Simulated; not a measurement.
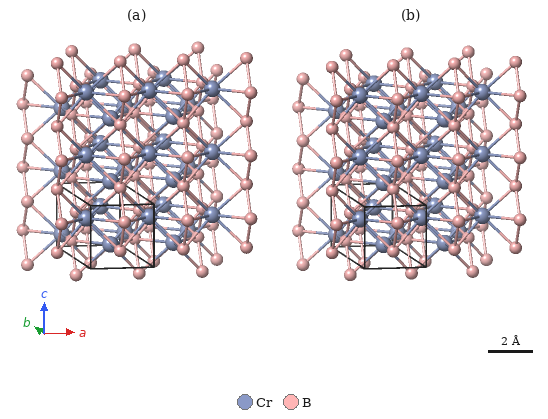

The structure of crystalline CrB (set up in Cmcm) before (left) and after (right) a relaxation, at one scale.

The picture is a ball-and-stick view of the conventional cell (2 times the calculation's cell), repeated 2 × 1 × 3 with one cell outlined, seen slightly off an axis. Lengths and directions refer to the drawn axes.

The run lets cell and atoms move.

Method: Kohn-Sham DFT of a periodic cell, PBEsol with D3(BJ)-ATM, built-in PAW.

The input:
```yaml
crystal:
  lattice:
    - [1.4845, -3.929, 0.0]
    - [1.4845, 3.929, 0.0]
    - [0.0, 0.0, 2.932]
  atoms:
    - { symbol: Cr, position: [0.1445, 0.8555, 0.25], spin: 3.0 }
    - { symbol: Cr, position: [0.8555, 0.1445, 0.75], spin: 3.0 }
    - { symbol: B, position: [0.435, 0.565, 0.25] }
    - { symbol: B, position: [0.565, 0.435, 0.75] }
hamiltonian:
  xc: pbesol
  pseudopotentials: { kind: paw }
  dispersion: d3bjatm
magnetization:
  spin_polarized: true
kpoints:
  mp_grid: { grid: [10, 10, 9] }
scf:
  occupations: { method: fermi_dirac, width: 0.05 }
output:
  forces: true
  stress: true
  eigenvalues: true
relax:
  f_tol: 0.01
  max_steps: 40
  cell: { stress_tol: 0.05 }
```

Run as
```bash
dft run input.yaml --threads 2 --pin off --max-ram 5632MiB --backend cpu --events-out ev --progress --plain --runs-dir out
```

> What changed between the two?

Over 5 accepted moves (7 points after the start) the energy falls by 34.6 meV per atom. Largest force component: 0.037 eV/Å at the start, 0.0015 eV/Å at the end. Pressure: −18.86 GPa at the start and 0.00 GPa at the end. At 2 points the geometry stayed and the basis and grid were re-selected for the new cell (energy shift of 0.5 meV per atom at most each time). The largest moves relative to the cell, 0.009 Å, are those of Cr atoms. By element the largest moves are Cr 0.009 Å, B 0.003 Å. Cell: a 2.969 → 2.877 Å (−3.1 %), b 7.858 → 7.735 Å (−1.6 %), c 2.932 → 2.879 Å (−1.8 %). Volume −6.3 %. Some distances before and after: Cr–Cr 2.665 → 2.597 Å, B–Cr 2.178 → 2.128 Å, B–Cr 2.283 → 2.235 Å, B–Cr 2.217 → 2.176 Å. The space group stays Cmcm (No. 63). The program noted that the starting moments weren't kept. Cost: 2.9 min on 2 threads of Intel(R) Xeon(R) Processor @ 2.50GHz (Skylake/Cascade Lake), on a shared host, peak memory 0.53 GiB.
